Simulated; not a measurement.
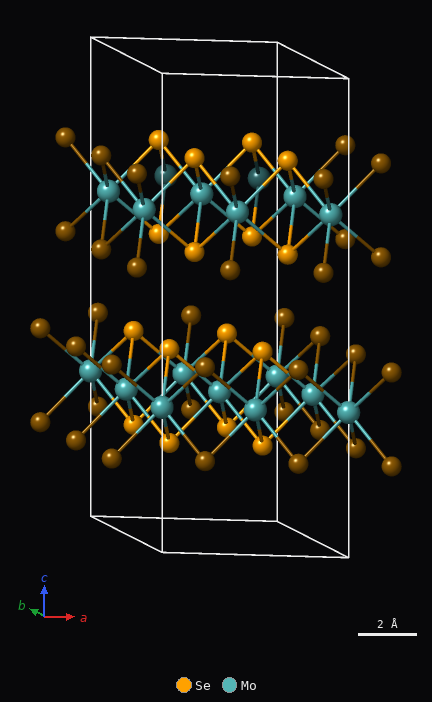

**Figure 1.** The structure as given in the input (ball-and-stick view of the 2 × 2 repeat of the cell, with the vacuum cut short, seen slightly off an axis; neighbours outside the cell are drawn fainter). An atom can appear more than once, as a periodic image. Near neighbours in the periodic cell (some may lie outside the picture): Se has 3 Mo at 2.53 Å; Mo has 6 Se at 2.53 Å.

**Single-point calculation of MoSe2**

MoSe2 (slab, 6 atoms in the cell), computed with DFT, PBE, dispersion d3bj, plane waves, PAW, PAW set soft_1, Ueff = 20 eV on Mo d.

The structure derives from an entry of the Crystallography Open Database. The run did not end well.

### The input
```yaml
crystal:
  lattice:
    - [3.2820568732, 0.0, 0.0]
    - [-1.6410284366, 2.8423446288, 0.0]
    - [0.0, 0.0, 24.2000047053]
  atoms:
    - { symbol: Se, position: [0.3333333333, 0.6666666667, 0.1859503771] }
    - { symbol: Mo, position: [0.0, 0.0, 0.2551420236] }
    - { symbol: Se, position: [0.3333333333, 0.6666666667, 0.3242932301] }
    - { symbol: Se, position: [0.6666666667, 0.8333333333, 0.4640563114] }
    - { symbol: Mo, position: [1.0, 1.5, 0.5332073887] }
    - { symbol: Se, position: [0.6666666667, 0.8333333333, 0.6023969841] }
basis:
  ecutwfc: 420
kpoints:
  mp_grid: { grid: [9, 9, 1] }
hamiltonian:
  xc: pbe
  pseudopotentials: { kind: paw, paw: { folder: soft_1 } }
  dispersion: d3bj
  hubbard: { sites: [{ species: Mo, l: d, u_eff: 20.0 }] }
scf:
  occupations: { method: gaussian, width: 0.05 }
  max_iter: 75
output:
  forces: true
  eigenvalues: true
efield:
  axis: 3
  dipole_correction: true
  ramp_width: 0.04
```

Hardware: 2 threads of Intel Xeon @ 2.50GHz (Skylake/Cascade Lake), 64 GiB of memory available, shared host.

Launch command:
```bash
dft run input.yaml --threads 2 --pin off --max-ram 6144MiB --backend cpu --events-out ev --progress --plain --runs-dir out
```

### Output
```
Se: projections on atomic orbitals take those of the free atom [Ar] 3d10 4s2 4p4, of charge +0.00 (hamiltonian.pseudopotentials.projection_atoms); the dataset's partial waves leave at most 2.3e-6 of an orbital's norm unspanned inside its sphere
Mo: projections on atomic orbitals take those of the free atom [Ar 3d10] 4s2 4p6 4d5 5s1, of charge +0.00 (hamiltonian.pseudopotentials.projection_atoms); the dataset's partial waves leave at most 6.0e-6 of an orbital's norm unspanned inside its sphere
Engine: dft, x86_64-unknown-linux-gnu
Pseudopotentials: kind: paw
Pseudopotential: Se, paw, valence charge 16, recommended cutoff 420 eV (normal), [file]
Pseudopotential: Mo, paw, valence charge 14, recommended cutoff 420 eV (normal), [file]
Functional definition: PBE
  parameter kappa = 0.804
  parameter beta = 0.06672455060314922
  exchange = pbe_x(kappa = kappa, mu = beta*pi^2/3)
  correlation = pbe_c(beta = beta)
Crystal: 6 atoms, lattice volume = 225.755 Å³
Basis set: ecut = 420 eV, 4497 PW (Γ), exchange–correlation on 48×48×324 points (8 copies of the dense FFT grid, shifted against one another)
Bands: 56, of which v1, the nominal top of the filled ones, is band 46 counted from 1 (45 counted from 0)
Symmetry: 2 space group operations
k-points: 25 of 81 (time reversal used)
Non-local potential: Se, projectors of the file, l = 0: 2, l = 1: 2, l = 2: 3, l = 3: 1
Non-local potential: Mo, projectors of the file, l = 0: 3, l = 1: 2, l = 2: 2, l = 3: 1
PAW form: soft (Blöchl's): semilocal exchange-correlation on the pseudo side does not see the compensation charge
PAW one-centre angular grid: Se, 590 points (default); XC on 64 Gauss nodes
PAW one-centre angular grid: Mo, 590 points (default); XC on 64 Gauss nodes
Initial density: superposition of atomic densities (neutral atoms: chi_scale 0, normalization atom)
Initial wavefunctions: pseudopotential atomic-orbital guess
Functional: x = pbe(κ = 0.804, μ = 0.2195149727645171), c = pbe(β = 0.06672455060314922)
SCF iter   1: F=—  HF=-31746.842677 eV  |F-HF|=—  |Δ(HF+E_count)|=         —  Δρ=5.09e-2  dr2=8.57e0  ethr=3.10e-3  p=0.000 e·Å  D=4.68e-6 V/Å  ΔV_dip=-0.00 eV  dr2_dipole=2.90e-7  V_vac-E_F(+/−)=5.05/5.05 eV  ⟨swp⟩=9.9  Hψ=5828  notcnv=0
efield: sawtooth ramp at fractional position 0.8742 (placed from the atoms, in the widest stretch of the axis that holds none; the zero of the levels goes with the place), width 0.0400; the density the first Hamiltonian is built on has a dipole p = 0.000 e·Å; the dipole correction subtracts the counter field D = 4.68e-6 V/Å, which shifts the + side's vacuum level by -0.00 eV against the − side's; the planar-averaged density in the ramp window peaks in size at 9.5e-6 e/Å³
preconditioner: auto → Resta (q_TF=auto, 2.349 Å⁻¹)  ε∞=3.7  [insulator: Δε(μ)=1.386 eV  Ē_g=9.025 eV  σ=0.050 eV  W_gap=1.00  n_scr=60 (ndim 8)  ℏωp=14.8 eV  f_vac=0.451  D(μ)=0.00/eV (n_scr^D=0)  ε∞_Penn≈3.7  vacuum switching on, ρ_ref=5.9e-3 e/Å³]
SCF iter   2: F=—  HF=-31745.360818 eV  |F-HF|=—  |Δ(HF+E_count)|=    1.48e0  Δρ=1.93e-2  dr2=2.40e0  ethr=3.10e-3  p=0.000 e·Å  D=1.17e-4 V/Å  ΔV_dip=-0.00 eV  dr2_dipole=1.40e-6  V_vac-E_F(+/−)=6.13/6.13 eV  ⟨swp⟩=3.2  Hψ=2631  notcnv=0  defer=66
SCF iter   3: F=—  HF=-31745.584677 eV  |F-HF|=—  |Δ(HF+E_count)|=   2.24e-1  Δρ=1.21e-2  dr2=5.35e-1  ethr=2.61e-3  p=-0.000 e·Å  D=-1.70e-5 V/Å  ΔV_dip=0.00 eV  dr2_dipole=4.60e-8  V_vac-E_F(+/−)=5.87/5.87 eV  ⟨swp⟩=2.0  Hψ=1852  notcnv=0  defer=68
SCF iter   4: F=—  HF=-31746.413720 eV  |F-HF|=—  |Δ(HF+E_count)|=   8.29e-1  Δρ=1.24e-2  dr2=2.03e-1  ethr=5.81e-4  p=0.000 e·Å  D=1.43e-4 V/Å  ΔV_dip=-0.00 eV  dr2_dipole=7.96e-6  V_vac-E_F(+/−)=5.99/6.00 eV  ⟨swp⟩=2.9  Hψ=1979  notcnv=0  defer=68
SCF iter   5: F=—  HF=-31748.106706 eV  |F-HF|=—  |Δ(HF+E_count)|=    1.69e0  Δρ=1.58e-2  dr2=4.52e-1  ethr=2.20e-4  p=-0.000 e·Å  D=-2.08e-4 V/Å  ΔV_dip=0.01 eV  dr2_dipole=5.81e-6  V_vac-E_F(+/−)=5.68/5.68 eV  ⟨swp⟩=2.5  Hψ=2133  notcnv=0  defer=102
SCF iter   6: F=—  HF=-31749.058265 eV  |F-HF|=—  |Δ(HF+E_count)|=   9.52e-1  Δρ=1.54e-2  dr2=6.05e-1  ethr=2.20e-4  p=0.008 e·Å  D=6.16e-3 V/Å  ΔV_dip=-0.15 eV  dr2_dipole=3.95e-3  V_vac-E_F(+/−)=5.56/5.71 eV  ⟨swp⟩=3.1  Hψ=2737  notcnv=0  defer=86
SCF iter   7: F=—  HF=-31750.764923 eV  |F-HF|=—  |Δ(HF+E_count)|=    1.71e0  Δρ=1.11e-2  dr2=3.05e-1  ethr=2.20e-4  p=0.000 e·Å  D=2.98e-4 V/Å  ΔV_dip=-0.01 eV  dr2_dipole=2.03e-5  V_vac-E_F(+/−)=5.44/5.45 eV  ⟨swp⟩=4.0  Hψ=3387  notcnv=0  defer=86
SCF iter   8: F=—  HF=-31749.944211 eV  |F-HF|=—  |Δ(HF+E_count)|=   8.21e-1  Δρ=1.27e-2  dr2=3.22e-1  ethr=2.20e-4  p=0.028 e·Å  D=2.27e-2 V/Å  ΔV_dip=-0.55 eV  dr2_dipole=5.12e-2  V_vac-E_F(+/−)=5.31/5.86 eV  ⟨swp⟩=3.1  Hψ=3078  notcnv=0  defer=74
SCF iter   9: F=—  HF=-31749.547954 eV  |F-HF|=—  |Δ(HF+E_count)|=   3.96e-1  Δρ=1.44e-2  dr2=2.82e-1  ethr=2.20e-4  p=0.002 e·Å  D=1.71e-3 V/Å  ΔV_dip=-0.04 eV  dr2_dipole=1.74e-4  V_vac-E_F(+/−)=5.52/5.57 eV  ⟨swp⟩=3.0  Hψ=2242  notcnv=0  defer=70
SCF iter  10: F=—  HF=-31749.659922 eV  |F-HF|=—  |Δ(HF+E_count)|=   1.12e-1  Δρ=1.34e-2  dr2=2.54e-1  ethr=2.20e-4  p=0.001 e·Å  D=6.53e-4 V/Å  ΔV_dip=-0.02 eV  dr2_dipole=2.08e-6  V_vac-E_F(+/−)=5.54/5.56 eV  ⟨swp⟩=1.9  Hψ=1656  notcnv=0  defer=74
SCF iter  11: F=—  HF=-31749.737591 eV  |F-HF|=—  |Δ(HF+E_count)|=   7.77e-2  Δρ=1.31e-2  dr2=2.92e-1  ethr=2.20e-4  p=-0.000 e·Å  D=-9.38e-5 V/Å  ΔV_dip=0.00 eV  dr2_dipole=6.53e-5  V_vac-E_F(+/−)=5.77/5.77 eV  ⟨swp⟩=2.7  Hψ=1979  notcnv=0  defer=74
SCF iter  12: F=—  HF=-31749.952010 eV  |F-HF|=—  |Δ(HF+E_count)|=   2.14e-1  Δρ=1.43e-2  dr2=2.81e-1  ethr=2.20e-4  p=0.003 e·Å  D=2.36e-3 V/Å  ΔV_dip=-0.06 eV  dr2_dipole=5.51e-4  V_vac-E_F(+/−)=5.52/5.58 eV  ⟨swp⟩=3.1  Hψ=2791  notcnv=0  defer=70
SCF iter  13: F=—  HF=-31750.529780 eV  |F-HF|=—  |Δ(HF+E_count)|=   5.78e-1  Δρ=1.31e-2  dr2=3.10e-1  ethr=2.20e-4  p=0.003 e·Å  D=2.18e-3 V/Å  ΔV_dip=-0.05 eV  dr2_dipole=8.45e-4  V_vac-E_F(+/−)=5.33/5.38 eV  ⟨swp⟩=2.0  Hψ=2677  notcnv=0  defer=70
SCF iter  14: F=—  HF=-31750.805795 eV  |F-HF|=—  |Δ(HF+E_count)|=   2.76e-1  Δρ=7.23e-3  dr2=8.23e-2  ethr=2.20e-4  p=0.000 e·Å  D=2.91e-4 V/Å  ΔV_dip=-0.01 eV  dr2_dipole=5.74e-7  V_vac-E_F(+/−)=5.48/5.49 eV  ⟨swp⟩=3.6  Hψ=3192  notcnv=0  defer=102
SCF iter  15: F=—  HF=-31751.035546 eV  |F-HF|=—  |Δ(HF+E_count)|=   2.30e-1  Δρ=5.02e-3  dr2=4.35e-2  ethr=8.94e-5  p=0.003 e·Å  D=2.12e-3 V/Å  ΔV_dip=-0.05 eV  dr2_dipole=2.81e-4  V_vac-E_F(+/−)=5.30/5.35 eV  ⟨swp⟩=3.0  Hψ=2979  notcnv=0  defer=102
SCF iter  16: F=—  HF=-31750.818257 eV  |F-HF|=—  |Δ(HF+E_count)|=   2.17e-1  Δρ=3.78e-3  dr2=2.87e-2  ethr=4.73e-5  p=0.001 e·Å  D=1.16e-3 V/Å  ΔV_dip=-0.03 eV  dr2_dipole=9.04e-5  V_vac-E_F(+/−)=5.37/5.40 eV  ⟨swp⟩=2.5  Hψ=2040  notcnv=0  defer=110
SCF iter  17: F=—  HF=-31750.736439 eV  |F-HF|=—  |Δ(HF+E_count)|=   8.18e-2  Δρ=6.69e-3  dr2=6.86e-1  ethr=3.12e-5  p=0.010 e·Å  D=7.93e-3 V/Å  ΔV_dip=-0.19 eV  dr2_dipole=2.81e-1  V_vac-E_F(+/−)=5.63/5.82 eV  ⟨swp⟩=2.5  Hψ=2887  notcnv=0  defer=138  recentre
SCF iter  18: F=—  HF=-31750.741215 eV  |F-HF|=—  |Δ(HF+E_count)|=   4.78e-3  Δρ=6.85e-3  dr2=8.72e-1  ethr=3.12e-5  p=-0.008 e·Å  D=-6.16e-3 V/Å  ΔV_dip=0.15 eV  dr2_dipole=3.43e-1  V_vac-E_F(+/−)=5.79/5.64 eV  ⟨swp⟩=2.1  Hψ=1692  notcnv=0  defer=135
SCF iter  19: F=—  HF=-31750.773852 eV  |F-HF|=—  |Δ(HF+E_count)|=   3.26e-2  Δρ=3.31e-3  dr2=4.47e-2  ethr=3.12e-5  p=-0.000 e·Å  D=-2.15e-4 V/Å  ΔV_dip=0.01 eV  dr2_dipole=4.00e-4  V_vac-E_F(+/−)=5.40/5.39 eV  ⟨swp⟩=2.7  Hψ=2216  notcnv=0  defer=135
SCF iter  20: F=—  HF=-31750.965799 eV  |F-HF|=—  |Δ(HF+E_count)|=   1.92e-1  Δρ=6.02e-3  dr2=1.34e-1  ethr=3.12e-5  p=0.001 e·Å  D=6.64e-4 V/Å  ΔV_dip=-0.02 eV  dr2_dipole=2.26e-4  V_vac-E_F(+/−)=5.30/5.31 eV  ⟨swp⟩=2.4  Hψ=2845  notcnv=0  defer=126  recentre
SCF iter  21: F=—  HF=-31751.014889 eV  |F-HF|=—  |Δ(HF+E_count)|=   4.91e-2  Δρ=6.89e-3  dr2=2.01e-1  ethr=3.12e-5  p=0.001 e·Å  D=1.18e-3 V/Å  ΔV_dip=-0.03 eV  dr2_dipole=1.99e-4  V_vac-E_F(+/−)=5.25/5.28 eV  ⟨swp⟩=2.0  Hψ=1685  notcnv=0  defer=126
SCF iter  22: F=—  HF=-31750.770803 eV  |F-HF|=—  |Δ(HF+E_count)|=   2.44e-1  Δρ=5.42e-3  dr2=1.44e-1  ethr=3.12e-5  p=-0.005 e·Å  D=-4.37e-3 V/Å  ΔV_dip=0.11 eV  dr2_dipole=1.25e-2  V_vac-E_F(+/−)=5.46/5.36 eV  ⟨swp⟩=2.8  Hψ=2754  notcnv=0  defer=134
SCF iter  23: F=—  HF=-31750.756383 eV  |F-HF|=—  |Δ(HF+E_count)|=   1.44e-2  Δρ=4.88e-3  dr2=1.09e-1  ethr=3.12e-5  p=-0.003 e·Å  D=-2.62e-3 V/Å  ΔV_dip=0.06 eV  dr2_dipole=3.24e-3  V_vac-E_F(+/−)=5.44/5.38 eV  ⟨swp⟩=1.1  Hψ=1606  notcnv=0  defer=129
SCF iter  24: F=—  HF=-31750.688231 eV  |F-HF|=—  |Δ(HF+E_count)|=   6.82e-2  Δρ=1.64e-3  dr2=7.15e-2  ethr=3.12e-5  p=-0.001 e·Å  D=-8.31e-4 V/Å  ΔV_dip=0.02 eV  dr2_dipole=3.80e-2  V_vac-E_F(+/−)=5.56/5.54 eV  ⟨swp⟩=2.3  Hψ=1784  notcnv=0  defer=129
SCF iter  25: F=—  HF=-31750.742399 eV  |F-HF|=—  |Δ(HF+E_count)|=   5.42e-2  Δρ=4.82e-3  dr2=6.55e-1  ethr=3.12e-5  p=0.004 e·Å  D=3.14e-3 V/Å  ΔV_dip=-0.08 eV  dr2_dipole=2.44e-1  V_vac-E_F(+/−)=5.54/5.61 eV  ⟨swp⟩=2.5  Hψ=1961  notcnv=0  defer=133  recentre
SCF iter  26: F=—  HF=-31750.733556 eV  |F-HF|=—  |Δ(HF+E_count)|=   8.84e-3  Δρ=3.41e-3  dr2=4.38e-2  ethr=3.12e-5  p=0.000 e·Å  D=4.68e-6 V/Å  ΔV_dip=-0.00 eV  dr2_dipole=4.05e-4  V_vac-E_F(+/−)=5.45/5.45 eV  ⟨swp⟩=2.2  Hψ=1764  notcnv=0  defer=137
SCF iter  27: F=—  HF=-31750.687995 eV  |F-HF|=—  |Δ(HF+E_count)|=   4.56e-2  Δρ=1.66e-3  dr2=2.61e-2  ethr=3.12e-5  p=0.002 e·Å  D=1.63e-3 V/Å  ΔV_dip=-0.04 eV  dr2_dipole=1.26e-3  V_vac-E_F(+/−)=5.55/5.59 eV  ⟨swp⟩=2.1  Hψ=1799  notcnv=0  defer=142
SCF iter  28: F=—  HF=-31750.736149 eV  |F-HF|=—  |Δ(HF+E_count)|=   4.82e-2  Δρ=4.42e-3  dr2=8.51e-2  ethr=2.84e-5  p=0.000 e·Å  D=2.57e-4 V/Å  ΔV_dip=-0.01 eV  dr2_dipole=1.43e-4  V_vac-E_F(+/−)=5.47/5.48 eV  ⟨swp⟩=2.4  Hψ=1796  notcnv=0  defer=142  recentre
SCF iter  29: F=—  HF=-31750.709764 eV  |F-HF|=—  |Δ(HF+E_count)|=   2.64e-2  Δρ=3.78e-3  dr2=6.36e-2  ethr=2.84e-5  p=-0.001 e·Å  D=-7.28e-4 V/Å  ΔV_dip=0.02 eV  dr2_dipole=8.03e-4  V_vac-E_F(+/−)=5.54/5.52 eV  ⟨swp⟩=1.9  Hψ=1705  notcnv=0  defer=141
SCF iter  30: F=—  HF=-31750.698947 eV  |F-HF|=—  |Δ(HF+E_count)|=   1.08e-2  Δρ=2.54e-3  dr2=3.53e-2  ethr=2.84e-5  p=-0.001 e·Å  D=-7.70e-4 V/Å  ΔV_dip=0.02 eV  dr2_dipole=2.67e-3  V_vac-E_F(+/−)=5.54/5.52 eV  ⟨swp⟩=1.9  Hψ=1692  notcnv=0  defer=141
SCF iter  31: F=—  HF=-31750.695270 eV  |F-HF|=—  |Δ(HF+E_count)|=   3.68e-3  Δρ=3.53e-3  dr2=5.54e-2  ethr=2.84e-5  p=-0.000 e·Å  D=-2.32e-4 V/Å  ΔV_dip=0.01 eV  dr2_dipole=8.10e-4  V_vac-E_F(+/−)=5.56/5.55 eV  ⟨swp⟩=2.2  Hψ=1757  notcnv=0  defer=141
SCF iter  32: F=—  HF=-31750.680272 eV  |F-HF|=—  |Δ(HF+E_count)|=   1.50e-2  Δρ=2.25e-3  dr2=3.00e-2  ethr=2.84e-5  p=-0.000 e·Å  D=-7.22e-5 V/Å  ΔV_dip=0.00 eV  dr2_dipole=3.35e-3  V_vac-E_F(+/−)=5.59/5.59 eV  ⟨swp⟩=2.0  Hψ=1659  notcnv=0  defer=136
SCF iter  33: F=—  HF=-31750.685861 eV  |F-HF|=—  |Δ(HF+E_count)|=   5.59e-3  Δρ=1.95e-3  dr2=3.05e-2  ethr=2.84e-5  p=0.002 e·Å  D=1.80e-3 V/Å  ΔV_dip=-0.04 eV  dr2_dipole=3.93e-3  V_vac-E_F(+/−)=5.56/5.60 eV  ⟨swp⟩=2.0  Hψ=1680  notcnv=0  defer=137
SCF iter  34: F=—  HF=-31750.715432 eV  |F-HF|=—  |Δ(HF+E_count)|=   2.96e-2  Δρ=3.22e-3  dr2=2.71e-1  ethr=2.84e-5  p=0.003 e·Å  D=2.42e-3 V/Å  ΔV_dip=-0.06 eV  dr2_dipole=1.13e-1  V_vac-E_F(+/−)=5.48/5.54 eV  ⟨swp⟩=2.6  Hψ=1862  notcnv=0  defer=137  recentre
SCF iter  35: F=—  HF=-31750.699000 eV  |F-HF|=—  |Δ(HF+E_count)|=   1.64e-2  Δρ=2.94e-3  dr2=5.62e-2  ethr=2.84e-5  p=0.001 e·Å  D=7.24e-4 V/Å  ΔV_dip=-0.02 eV  dr2_dipole=6.68e-3  V_vac-E_F(+/−)=5.54/5.56 eV  ⟨swp⟩=2.6  Hψ=1836  notcnv=0  defer=136
SCF iter  36: F=—  HF=-31750.692537 eV  |F-HF|=—  |Δ(HF+E_count)|=   6.46e-3  Δρ=2.32e-3  dr2=1.06e-1  ethr=2.84e-5  p=0.000 e·Å  D=3.61e-4 V/Å  ΔV_dip=-0.01 eV  dr2_dipole=4.52e-2  V_vac-E_F(+/−)=5.58/5.59 eV  ⟨swp⟩=2.3  Hψ=1768  notcnv=0  defer=136
SCF iter  37: F=—  HF=-31750.690581 eV  |F-HF|=—  |Δ(HF+E_count)|=   1.96e-3  Δρ=1.98e-3  dr2=7.82e-2  ethr=2.84e-5  p=-0.002 e·Å  D=-1.48e-3 V/Å  ΔV_dip=0.04 eV  dr2_dipole=2.97e-2  V_vac-E_F(+/−)=5.65/5.61 eV  ⟨swp⟩=1.9  Hψ=1700  notcnv=0  defer=136
SCF iter  38: F=—  HF=-31750.697618 eV  |F-HF|=—  |Δ(HF+E_count)|=   7.04e-3  Δρ=1.90e-3  dr2=5.39e-2  ethr=2.84e-5  p=-0.002 e·Å  D=-1.97e-3 V/Å  ΔV_dip=0.05 eV  dr2_dipole=2.08e-2  V_vac-E_F(+/−)=5.67/5.63 eV  ⟨swp⟩=2.0  Hψ=1645  notcnv=0  defer=136
SCF iter  39: F=—  HF=-31750.683048 eV  |F-HF|=—  |Δ(HF+E_count)|=   1.46e-2  Δρ=1.00e-3  dr2=4.03e-3  ethr=2.84e-5  p=-0.002 e·Å  D=-1.44e-3 V/Å  ΔV_dip=0.03 eV  dr2_dipole=3.77e-4  V_vac-E_F(+/−)=5.63/5.59 eV  ⟨swp⟩=2.2  Hψ=1750  notcnv=0  defer=136
SCF iter  40: F=—  HF=-31750.687200 eV  |F-HF|=—  |Δ(HF+E_count)|=   4.15e-3  Δρ=1.39e-3  dr2=8.09e-3  ethr=4.38e-6  p=-0.001 e·Å  D=-9.63e-4 V/Å  ΔV_dip=0.02 eV  dr2_dipole=2.63e-4  V_vac-E_F(+/−)=5.61/5.58 eV  ⟨swp⟩=2.4  Hψ=1691  notcnv=0  defer=136
SCF iter  41: F=—  HF=-31750.696688 eV  |F-HF|=—  |Δ(HF+E_count)|=   9.49e-3  Δρ=2.12e-3  dr2=1.08e-1  ethr=4.38e-6  p=-0.001 e·Å  D=-6.27e-4 V/Å  ΔV_dip=0.02 eV  dr2_dipole=4.77e-2  V_vac-E_F(+/−)=5.59/5.57 eV  ⟨swp⟩=2.9  Hψ=2312  notcnv=0  defer=136  recentre
SCF iter  42: F=—  HF=-31750.698727 eV  |F-HF|=—  |Δ(HF+E_count)|=   2.04e-3  Δρ=2.01e-3  dr2=8.20e-2  ethr=4.38e-6  p=-0.001 e·Å  D=-1.04e-3 V/Å  ΔV_dip=0.03 eV  dr2_dipole=3.41e-2  V_vac-E_F(+/−)=5.61/5.58 eV  ⟨swp⟩=2.0  Hψ=1526  notcnv=0  defer=136
SCF iter  43: F=—  HF=-31750.702545 eV  |F-HF|=—  |Δ(HF+E_count)|=   3.82e-3  Δρ=2.93e-3  dr2=2.84e-1  ethr=4.38e-6  p=0.001 e·Å  D=6.62e-4 V/Å  ΔV_dip=-0.02 eV  dr2_dipole=1.31e-1  V_vac-E_F(+/−)=5.61/5.63 eV  ⟨swp⟩=2.0  Hψ=1628  notcnv=0  defer=136  recentre
SCF iter  44: F=—  HF=-31750.693439 eV  |F-HF|=—  |Δ(HF+E_count)|=   9.11e-3  Δρ=3.18e-3  dr2=3.02e-1  ethr=4.38e-6  p=-0.000 e·Å  D=-2.49e-4 V/Å  ΔV_dip=0.01 eV  dr2_dipole=1.22e-1  V_vac-E_F(+/−)=5.63/5.62 eV  ⟨swp⟩=2.0  Hψ=1750  notcnv=0  defer=136
SCF iter  45: F=—  HF=-31750.704422 eV  |F-HF|=—  |Δ(HF+E_count)|=   1.10e-2  Δρ=2.65e-3  dr2=2.09e-1  ethr=4.38e-6  p=0.000 e·Å  D=2.57e-5 V/Å  ΔV_dip=-0.00 eV  dr2_dipole=9.79e-2  V_vac-E_F(+/−)=5.61/5.61 eV  ⟨swp⟩=2.4  Hψ=2034  notcnv=0  defer=136
SCF iter  46: F=—  HF=-31750.695823 eV  |F-HF|=—  |Δ(HF+E_count)|=   8.60e-3  Δρ=2.94e-3  dr2=2.87e-1  ethr=1.09e-6  p=0.001 e·Å  D=6.19e-4 V/Å  ΔV_dip=-0.01 eV  dr2_dipole=1.29e-1  V_vac-E_F(+/−)=5.62/5.63 eV  ⟨swp⟩=10.9  Hψ=8167  notcnv=0
```

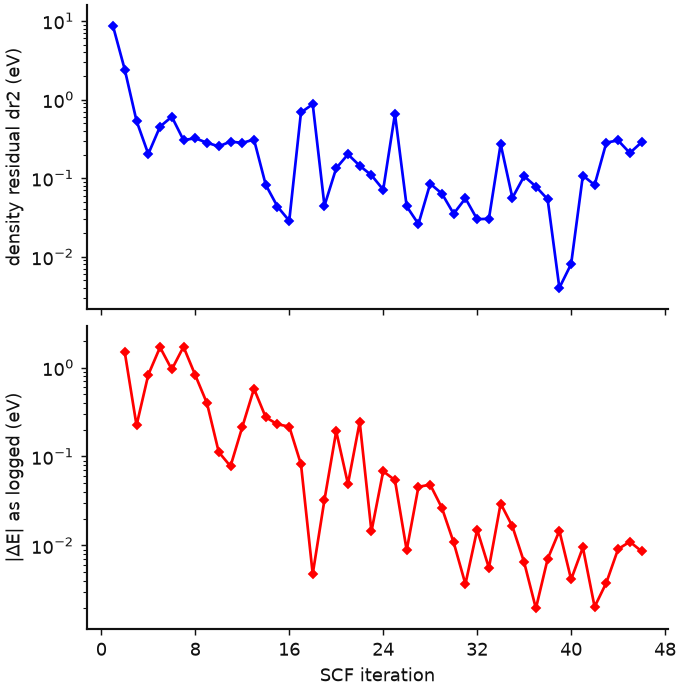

**Figure 2.** Convergence of the self-consistent field: density residual dr2 and size of the energy change against the SCF iteration. The run ended after 46 iterations.

```
Mixer restart at iter 46: flushing history
iteration 46: the SCF's residuals had fallen too slowly under its mixing. It goes on by minimising its free energy, and can end on another state than longer mixing would; under `scf.algorithm: density_mixing` no SCF does so, but by `scf.convergence.dm_fallback`
```

### Outcome

```csv
quantity,value
outcome,stopped at the time limit
wall time,77 s (CPU time 2.5 min)
peak memory,0.9 GiB
```

### Diagnosis

The input was spoiled on purpose: an enormous or negative U (`hamiltonian.hubbard`). Such a U drives the occupations to unphysical values. The run was cut off by its time limit, so the output is incomplete.
